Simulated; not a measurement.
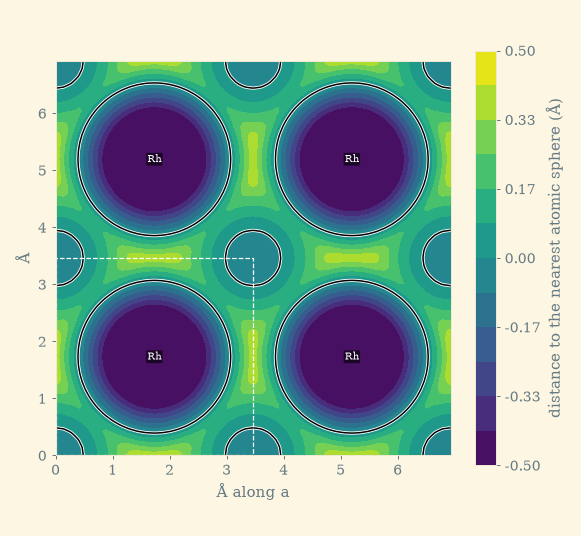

Map of the distance to the nearest atomic sphere in GdRh in space group Pm-3m, computed on the section z = 0.500 (parallel to a and b; the dashed line is one cell). The black line marks the spheres' surfaces; positive values are empty space; unlabelled circles belong to atoms above or below the section.

The atoms' radii are metallic radii: Gd 1.80 Å, Rh 1.34 Å.

Source of the atomic positions: the geometry relaxed with DFT PBE, scalar-relativistic, plane waves, PAW.

```xyz
2
Lattice="3.4636 0.0000 0.0000 0.0000 3.4636 0.0000 0.0000 0.0000 3.4636" Properties=species:S:1:pos:R:3 pbc="T T T"
Gd    0.0000    0.0000    0.0000
Rh    1.7318    1.7318    1.7318
```

Where is the largest hole in this section, and how large is it?

Answer. At 0.000, 0.403, 0.500 (fractional), where the distance reaches 0.42 Å; it is enclosed by 2 Rh + 2 Gd (then 2 Gd). It is the largest hole of the crystal.

How much of the crystal lies outside the spheres?

Answer. About 18 % of the cell's volume, and 47 % of this section's area.

What can pass through?

Answer. The largest sphere that fits anywhere has a diameter of 0.85 Å; the largest that can travel through the crystal, about 0.3 Å.

Run time: the PBE cell relaxation behind this (2 atoms in its input) took 1.7 min on one thread of Arm Neoverse V2, with a peak memory of 0.55 GiB. Command: `dft run input.yaml --threads 1 --pin off --max-ram 2048MiB --backend cpu --events-out ev --progress --plain --runs-dir out`. The host was shared, and the program was a development build.
